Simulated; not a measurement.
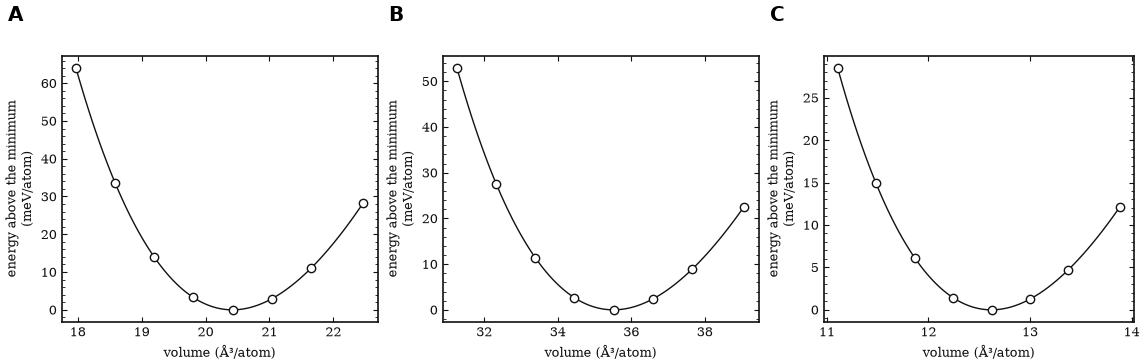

Each panel shows the energy above the minimum against volume for one of these solids: Cs₂AgSbBr₆, Fm-3m (No. 225); InP₃, R-3m (No. 166); SiO₂, P3_121 (No. 152).

Method: third-order Birch-Murnaghan fit to density functional energies at scaled volumes of the given relaxed cell, shape and atoms relaxed at each volume (as far as symmetry leaves them free); energies count from the fitted minimum; plane waves with PAW datasets, Γ-centred k mesh. Level: r2SCAN, no spin polarisation.

### Match the panels to the solids.

A is InP₃ (energy above the minimum from 0.0 meV/atom to 64.0 meV/atom, V0 20.42 Å³/atom, B0 53.8 GPa); B is Cs₂AgSbBr₆ (energy above the minimum from 0.0 meV/atom to 52.9 meV/atom, V0 35.51 Å³/atom, B0 25.1 GPa); C is SiO₂ (energy above the minimum from 0.0 meV/atom to 28.5 meV/atom, V0 12.62 Å³/atom, B0 37.9 GPa).

Time and hardware: 24 of the runs behind this (inputs of 8 to 10 atoms) took 25 s to 1.7 min of wall time each (median 46 s), on 2 threads of various AMD EPYC, Arm Neoverse and Intel Xeon processors. The hosts were shared with other jobs. The program was a development build.
